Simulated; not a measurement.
System: NaF (space group Fm-3m).

Calculation: all-electron LAPW DFT, no spin polarisation; energies at scaled volumes of the given cell, shape and fractions fixed, counted from the fit's minimum, third-order Birch-Murnaghan fit. All runs: no spin polarisation.

```tsv
setting	value
k mesh	10×10×10
occupations	Fermi–Dirac
smearing width	0.05 eV
potentials	all electron LAPW, scalar relativistic
```

Predict the energy against volume, with one curve for each functional. The cases: r2SCAN; PBEsol.

The fitted equilibrium volumes, smallest first, are r2SCAN 12.117, PBEsol 12.404 Å³/atom. The fitted bulk moduli, smallest first, are PBEsol 48.5, r2SCAN 54.3 GPa.

r2SCAN:
```csv
volume (Å³/atom),energy (meV/atom)
11.74,2.13
11.99,0.24
12.24,0.20
12.49,1.81
12.74,4.90
12.99,9.28
13.24,14.83
```

PBEsol:
```csv
volume (Å³/atom),energy (meV/atom)
11.74,6.00
11.99,2.25
12.24,0.35
12.49,0.08
12.74,1.29
12.99,3.80
13.24,7.48
```

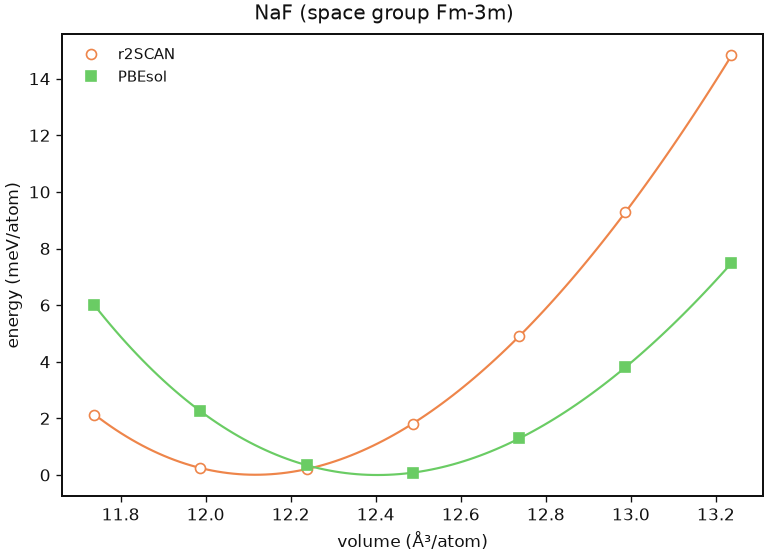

Wall times with 2 atoms in the input: PBEsol equation of state, 32 s; r2SCAN equation of state, 41 s. They ran on one thread of Intel Xeon Platinum 8259CL (Skylake/Cascade Lake). The times give a sense of scale, and aren't a controlled comparison. The hosts were shared with other jobs. The program was a development build.
